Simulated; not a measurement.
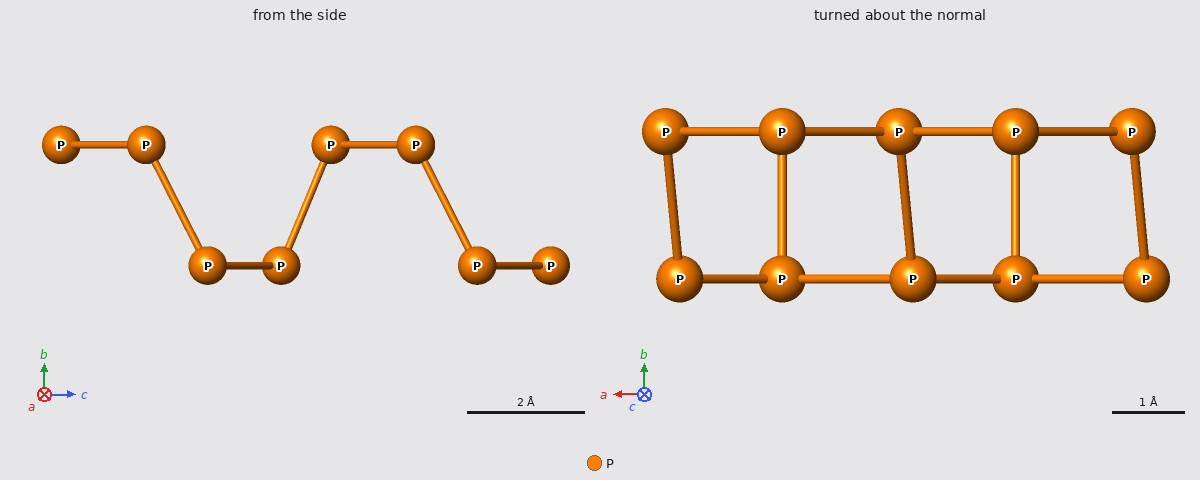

A ball-and-stick picture of a periodic sheet, seen from the side and turned about the normal. The surface normal points up in side views; the vacuum is left out. 2×2 cells are drawn in the plane, with atoms at the edges repeated.

The cell holds 4 P.

Q: Estimate the thickness.

A: About 2.1 Å from the lowest to the highest atom.

Q: How are the atomic planes stacked?

A: Two planes: P / P.

Q: How are the atoms bonded?

A: Each P is bonded to three P in a trigonal pyramidal arrangement at about 1.9 to 2.3 Å. The contacts within bonding distance build P layers parallel to the surface.

Its origin is a structure listed in the Materials Project. The cell was then strained or its atoms displaced on purpose. It went into a calculation with the program.

At this level of theory the run's own cell isn't at rest (forces up to 6.3 eV/Å), so its distances can differ from those at equilibrium, the more so the softer the solid.

The r2SCAN single point behind this (4 atoms in its input) took 52 s on one thread of AMD EPYC 7R43 (Zen 3), with a peak memory of 1.5 GiB. The host was shared, so the time is rough. The program was a development build.
